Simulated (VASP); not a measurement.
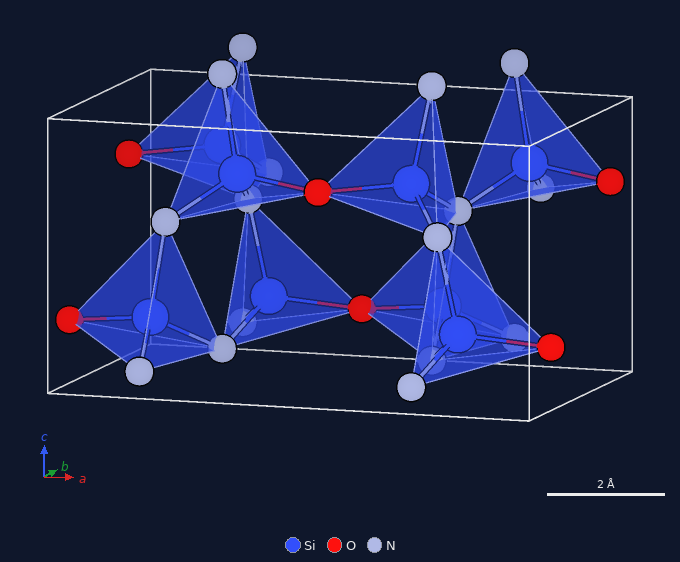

**Figure 1.** The input geometry (polyhedral view of the cell 2 times as large as that of the calculation, set on its symmetry axes, seen slightly off an axis; polyhedra are completed across the faces of the cell).

**Single-point calculation at one volume of an equation of state, with input and output: Si$_{2}$N$_{2}$O (part 1 of 2)**

Si$_{2}$N$_{2}$O (Cmc2₁, 10 atoms in the cell), computed with Kohn-Sham DFT of a periodic cell, PBE, VASP PAW PBE potentials, recommended, no spin polarisation (VASP 6.6.1).

The structure derives from an entry of the Crystallography Open Database. Its volume is 0.96 times that of the source entry. It belongs to a series of runs on one base structure; here: volume scaled by 0.96.

### OSZICAR
```
N       E                     dE             d eps       ncg     rms          rms(c)
DAV:   1     0.240116692588E+03    0.24012E+03   -0.24191E+04  3640   0.126E+03
DAV:   2    -0.753729652077E+02   -0.31549E+03   -0.30253E+03  4782   0.287E+02
DAV:   3    -0.929499278658E+02   -0.17577E+02   -0.17482E+02  4728   0.705E+01
DAV:   4    -0.931794931719E+02   -0.22957E+00   -0.22921E+00  4568   0.897E+00
DAV:   5    -0.931837996076E+02   -0.43064E-02   -0.43043E-02  4620   0.118E+00    0.271E+01
DAV:   6    -0.807947213600E+02    0.12389E+02   -0.40023E+01  4377   0.307E+01    0.127E+01
DAV:   7    -0.806828412003E+02    0.11188E+00   -0.23346E+00  4608   0.740E+00    0.537E+00
DAV:   8    -0.806509883884E+02    0.31853E-01   -0.12415E-01  4379   0.212E+00    0.212E+00
DAV:   9    -0.806543015767E+02   -0.33132E-02   -0.38439E-02  4232   0.117E+00    0.305E-01
DAV:  10    -0.806552131323E+02   -0.91156E-03   -0.21112E-03  4735   0.318E-01    0.170E-01
DAV:  11    -0.806561324627E+02   -0.91933E-03   -0.73822E-04  4000   0.160E-01    0.670E-02
DAV:  12    -0.806562716840E+02   -0.13922E-03   -0.15024E-04  4346   0.749E-02    0.103E-02
DAV:  13    -0.806562805603E+02   -0.88763E-05   -0.16554E-05  4416   0.289E-02    0.602E-03
DAV:  14    -0.806562832475E+02   -0.26872E-05   -0.47235E-06  4157   0.122E-02    0.383E-03
DAV:  15    -0.806562830874E+02    0.16007E-06   -0.11058E-06  4672   0.730E-03    0.213E-03
DAV:  16    -0.806562831453E+02   -0.57844E-07   -0.16915E-07  3136   0.301E-03
   1 F= -.80656283E+02 E0= -.80656283E+02  d E =-.192216E-10
```

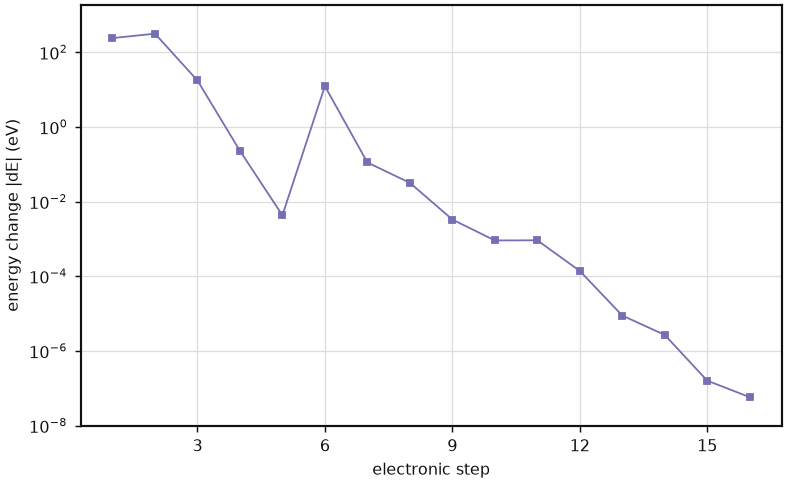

**Figure 2.** Convergence of the self-consistent field: energy change |dE| against the electronic step. It takes 16 electronic steps. The density is held fixed in the first few steps, and dE rises again when its update begins.

### Parts of OUTCAR
```
PREC = Accurate
   ENCUT = 520
   EDIFF = 1E-7
   ISMEAR = -1
   LREAL = False
   LASPH = True
   NELM = 60
   ISIF = 2
   GGA = PE

 Found     52 irreducible k-points:

 Following reciprocal coordinates:
            Coordinates               Weight
  0.000000  0.000000  0.000000      1.000000
  0.166667 -0.000000  0.000000      4.000000
  0.333333 -0.000000  0.000000      4.000000
  0.500000 -0.000000  0.000000      2.000000
  0.166667  0.166667  0.000000      2.000000
  0.333333  0.166667  0.000000      4.000000
   k-points           NKPTS =     52   k-points in BZ     NKDIM =     52   number of bands    NBANDS=     35
   number of dos      NEDOS =    301   number of ions     NIONS =     10
   total plane-waves  NPLWV =  57600
   dimension x,y,z NGX =    40 NGY =   40 NGZ =   36
   dimension x,y,z NGXF=    80 NGYF=   80 NGZF=   72
   ions per type =               4   2   4
   NGX,Y,Z   is equivalent  to a cutoff of  12.92, 12.92, 12.51 a.u.
   NGXF,Y,Z  is equivalent  to a cutoff of  25.85, 25.85, 25.02 a.u.
 SYSTEM =  unknown system
   PREC   = accura    normal or accurate (medium, high low for compatibility)
   ISTART =      0    job   : 0-new  1-cont  2-samecut
   ICHARG =      2    charge: 1-file 2-atom 10-const
   ISPIN  =      1    spin polarized calculation?
   LNONCOLLINEAR =      F non collinear calculations
   LSORBIT =      F    spin-orbit coupling
   LASPH  =      T    aspherical Exc in radial PAW
   ENCUT  =  520.0 eV  38.22 Ry    6.18 a.u.   9.57  9.57  8.89*2*pi/ulx,y,z
   NELM   =     60;   NELMIN=  2; NELMDL= -5     # of ELM steps
   EDIFF  = 0.1E-06   stopping-criterion for ELM
   LREAL  =      F    real-space projection
   EDIFFG = 0.1E-05   stopping-criterion for IOM
   NSW    =      0    number of steps for IOM
   IBRION =     -1    ionic relax: 0-MD 1-quasi-New 2-CG
   NFREE  =      0    steps in history (QN), initial steepest desc. (CG)
   ISIF   =      2    stress and relaxation
   ISYM   =      2    0-nonsym 1-usesym 2-fastsym
   POTIM  = 0.5000    time-step for ionic-motion
   TEBEG  =    0.0;   TEEND  =   0.0 temperature during run
   PSTRESS=    0.0 pullay stress
   NELECT =      48.0000    total number of electrons
   NUPDOWN=      -1.0000    fix difference up-down
   EMIN   =  10.00;   EMAX   =-10.00  energy-range for DOS
   EFERMI =   0.00;   METHOD = LEGACY
   ISMEAR =    -1;   SIGMA  =   0.05  broadening in eV -4-tet -1-fermi 0-gaus
   EFERMI_NEDOS =   21; number of points for ismear=-14 and -15
   IALGO  =     38    algorithm
   IMIX   =      4    mixing-type and parameters
     AMIX     =   0.40;   BMIX     =  1.00
     AMIX_MAG =   1.60;   BMIX_MAG =  1.00
  volume/ion in A,a.u.               =      11.34        76.52
  Fermi-wavevector in a.u.,A,eV,Ry     =   1.229219  2.322888 20.558130  1.510980
  Thomas-Fermi vector in A             =   2.364115
   LORBIT       =      0    0 simple, 1 ext, 2 COOP (PROOUT), +10 PAW based schemes
   GGA     = PE    functional components
   LHFCALC =     F    Hartree Fock is set to
   AEXX    =    0.0000 exact exchange contribution
   IVDW    =     0    specifies the selected vdW correction
   LEPSILON=     F    determine dielectric tensor
   LRPA    =     F    only Hartree local field effects (RPA)
 non-spin polarized calculation
  energy-cutoff  :      520.00
  volume of cell :      113.39
 maximum number of plane-waves:      3080
 NGX is ok and might be reduce to    40
   NGX = 19   NGY = 19   NGZ = 17

 number of electron      47.9999998 magnetization

 Free energy of the ion-electron system (eV)
  ---------------------------------------------------
  ext. energy  EPLUGINS =         0.00000000
  ---------------------------------------------------
  free energy    TOTEN  =       -80.65628315 eV

  energy without entropy =      -80.65628315  energy(sigma->0) =      -80.65628315

 E-fermi :   5.5233     XC(G=0):  -9.9732     alpha+bet :-12.8466

 val. band max:        4.4224849935   @ k =   0.0000   0.0000   0.0000
 cond. band min:       9.9139978651   @ k =   0.0000   0.0000   0.0000
 fundamental gap:      5.4915128716
 Fermi energy:         5.5232624767

 k-point     1 :       0.0000    0.0000    0.0000
  band No.  band energies     occupation
      1     -14.9047      2.00000
      2     -14.2463      2.00000
      3     -12.0584      2.00000
      4     -10.3019      2.00000
      5     -10.2592      2.00000
      6     -10.1324      2.00000
      7      -4.7836      2.00000
      8      -4.3704      2.00000
      9      -4.0704      2.00000
     10      -2.0670      2.00000
     11      -1.3004      2.00000
     12      -1.2433      2.00000
     13      -0.7584      2.00000
     14      -0.1649      2.00000
     15       0.2900      2.00000
     16       1.1761      2.00000
     17       1.6861      2.00000
     18       2.1731      2.00000
     19       2.3492      2.00000
     20       2.5982      2.00000
     21       2.8516      2.00000
     22       3.2192      2.00000
     23       3.5268      2.00000
     24       4.4225      2.00000
     25       9.9140      0.00000
     26      11.1693      0.00000
     27      11.2307      0.00000
     28      12.1816      0.00000
     29      12.7117      0.00000
     30      13.1486      0.00000
     31      13.4800      0.00000
     32      13.5307      0.00000
     33      13.6327      0.00000
     34      14.2432      0.00000
     35      14.9696      0.00000

 k-point     2 :       0.1667   -0.0000    0.0000
  band No.  band energies     occupation
      1     -14.8496      2.00000
      2     -14.2520      2.00000
      3     -12.0603      2.00000
      4     -10.8783      2.00000
      5     -10.0945      2.00000
      6      -9.8524      2.00000
      7      -4.8167      2.00000
      8      -4.1871      2.00000
      9      -3.7642      2.00000
     10      -2.1021      2.00000
     11      -1.4193      2.00000
     12      -1.2750      2.00000
     13      -0.9204      2.00000
     14       0.2269      2.00000
     15       0.2451      2.00000
     16       1.0613      2.00000
     17       1.6548      2.00000
     18       2.0428      2.00000
     19       2.1953      2.00000
     20       2.4240      2.00000
     21       2.7940      2.00000
     22       3.2409      2.00000
     23       3.5199      2.00000
     24       4.3393      2.00000
     25      10.2754      0.00000
     26      11.0806      0.00000
     27      11.5527      0.00000
     28      12.2623      0.00000
     29      12.6065      0.00000
     30      13.0114      0.00000
     31      13.1787      0.00000
     32      13.9468      0.00000
     33      14.0099      0.00000
     34      14.2994      0.00000
     35      15.0960      0.00000

 k-point     3 :       0.3333   -0.0000    0.0000
  band No.  band energies     occupation
      1     -14.7188      2.00000
      2     -14.2781      2.00000
      3     -12.0439      2.00000
      4     -11.4156      2.00000
      5      -9.9832      2.00000
      6      -9.7333      2.00000
      7      -4.5761      2.00000
      8      -4.0050      2.00000
      9      -3.1128      2.00000
     10      -2.3990      2.00000
     11      -1.6475      2.00000
     12      -1.2812      2.00000
     13      -0.7062      2.00000
     14       0.0264      2.00000
     15       0.5869      2.00000
     16       0.7992      2.00000
     17       1.5578      2.00000
     18       1.6412      2.00000
     19       2.0667      2.00000
     20       2.2760      2.00000
     21       2.6503      2.00000
     22       3.1722      2.00000
     23       3.5685      2.00000
     24       4.1444      2.00000
     25      11.0740      0.00000
     26      11.3367      0.00000
     27      11.8166      0.00000
     28      12.1810      0.00000
     29      12.6291      0.00000
     30      13.0899      0.00000
     31      13.5327      0.00000
     32      13.9197      0.00000
     33      14.1292      0.00000
     34      14.3864      0.00000
     35      14.8425      0.00000
```

The PBE equation of state behind this (10 atoms in its input) took 3.1 min of wall time on one MPI rank of Intel Xeon Platinum 8488C (Sapphire Rapids). The command was `mpirun -np 1 vasp_std > vasp.out`. The host was shared, so the time is rough.
